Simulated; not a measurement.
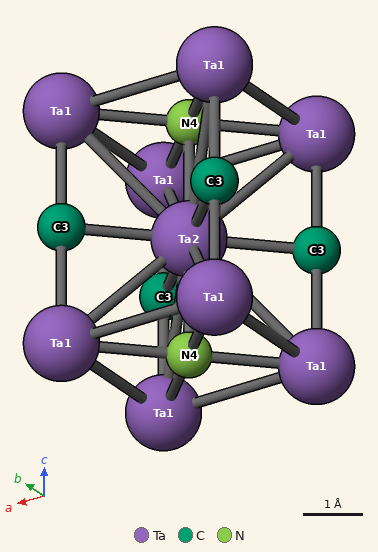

Reference structure: a symmetric starting cell of Ta2CN. A ball-and-stick model of the cell of the calculation, seen from a free direction.

Computed with DFT PBE, scalar-relativistic, plane waves, PAW. (plane-wave cutoff 420 eV; k-point mesh 14 × 14 × 10; occupations gaussian; smearing width 0.1 eV; no spin polarisation)

The variant: The cell is strained by −1.7 % along c and −4.7 % across it (volume −10.8 %), the atoms keeping their fractional coordinates. No relaxation follows. The starting cell wasn't computed here and needn't be at equilibrium, so the pressure needn't be due to the change alone.

**What is the effect?**

The pressure is 46.2 GPa (not all of it need come from the change, since the unchanged cell can be under pressure at this level too). The principal stresses (compression positive) are 27.7 GPa along c and 55.5 GPa across it. All forces vanish by symmetry. Among the bonded contacts that change: Ta–Ta 3.149 → 2.998 to 3.049 Å, N–Ta 2.226 → 2.120 to 2.191 Å, C–Ta 2.226 → 2.120 to 2.191 Å. The space group stays P4/mmm (No. 123).

Drawn alike, the variant:

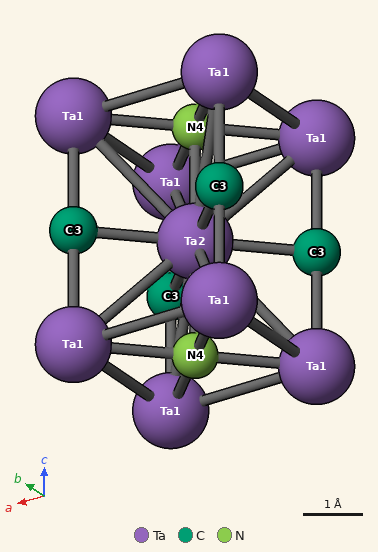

The PBE single point behind this (4 atoms in its input) took 16 s (wall time) on one thread (processor not recorded). Launch command: `dft run input.yaml --threads 1 --pin off --max-ram 1331MiB --backend cpu --events-out ev --progress --plain --runs-dir out`. The program was a development build.
